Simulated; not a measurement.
System: TiS₂ (space group P-3m1).

Calculation: plane-wave DFT, no spin polarisation; energies at scaled volumes of the given cell, shape and fractions fixed, counted from the fit's minimum, third-order Birch-Murnaghan fit. All runs: no spin polarisation.

```json
{"setting": "k mesh", "value": "9×9×5"}
{"setting": "occupations", "value": "Fermi–Dirac"}
{"setting": "smearing width", "value": "0.05 eV"}
{"setting": "potentials", "value": "built-in PAW"}
```

Settings that differ: r2SCAN: density cutoff 2000 eV, wave cutoff 500 eV; PBEsol: density cutoff 1680 eV, wave cutoff 420 eV.

Predict the pressure against volume, with one curve for each functional. The cases: r2SCAN; PBEsol.

The fitted equilibrium volumes, smallest first, are PBEsol 18.445, r2SCAN 19.104 Å³/atom. The fitted bulk moduli, smallest first, are r2SCAN 103.9, PBEsol 104.2 GPa. For r2SCAN, the pressure falls from 7.01 GPa at volume 17.99 Å³/atom to −5.55 GPa at 20.29 Å³/atom, and changes sign near 19.11 Å³/atom. For PBEsol, the pressure falls from 2.73 GPa at volume 17.99 Å³/atom to −8.19 GPa at 20.29 Å³/atom, and changes sign near 18.45 Å³/atom.

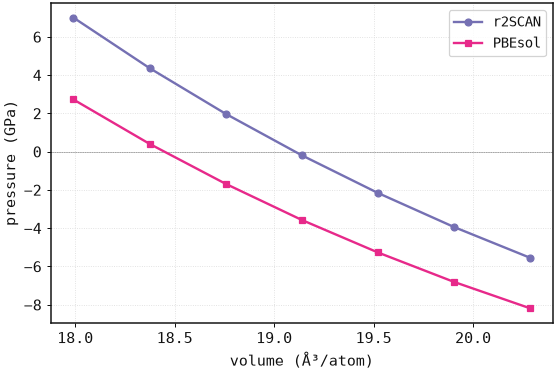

Keep in mind: the atomic fractions, and in a volume scan the shape, are frozen while scaling, which makes layered, chain and framework solids too stiff.

Wall-clock times with 3 atoms in the input: PBEsol single point (7 runs), 0.5 to 0.69 s each; r2SCAN single point (7 runs), 1.4 to 1.8 s each; PBEsol equation of state, 4.4 s; r2SCAN equation of state, 10 s. They ran on 2 threads of AMD EPYC 9R45 (Zen 5). Each time covers all that its run computed. The hosts were shared with other jobs. The program was a development build.
